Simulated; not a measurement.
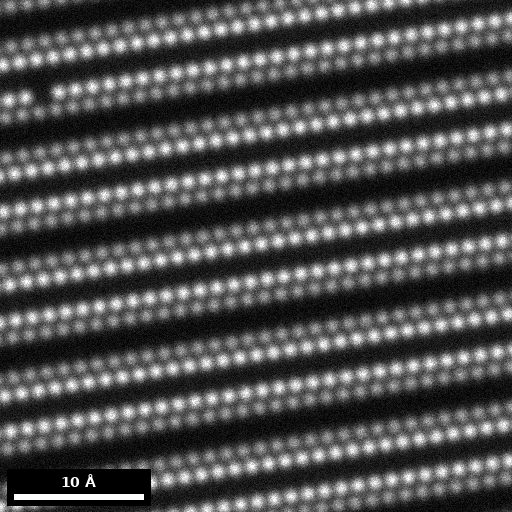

Dark-field STEM-like image of InSe (R3m, No. 160) along [310]. The image is simulated as a sum over atoms of Z^1.6, blurred by a 0.83 Å probe (no channelling). The probe carries 25 % of its weight in a tail 2.5 times as wide. The display is stretched by a gamma of 0.8; percentages refer to the linear signal. Shot noise was added.

The sample is 1 repeat (10.6 Å) thick. One point defect was put into the perfect crystal, without relaxing the atoms around it. Brightness is counted from the darkest point of the image. Host structure: a calculation's input that goes back to an entry of the Crystallography Open Database (an earlier step may have relaxed or displaced it).

Where is the defect (in Å from the left and the top edge), and what does its contrast suggest?

At about 3 Å from the left and 7 Å from the top. The column has all but vanished there, which points to a vacancy or a much lighter atom. The column holds 1 atom (In) through the sample, and one In atom is missing, so its peak vanishes.

The PBEsol single point behind this (4 atoms in its input) took 1.9 min of wall time on 4 threads (processor not recorded). The program was a development build.
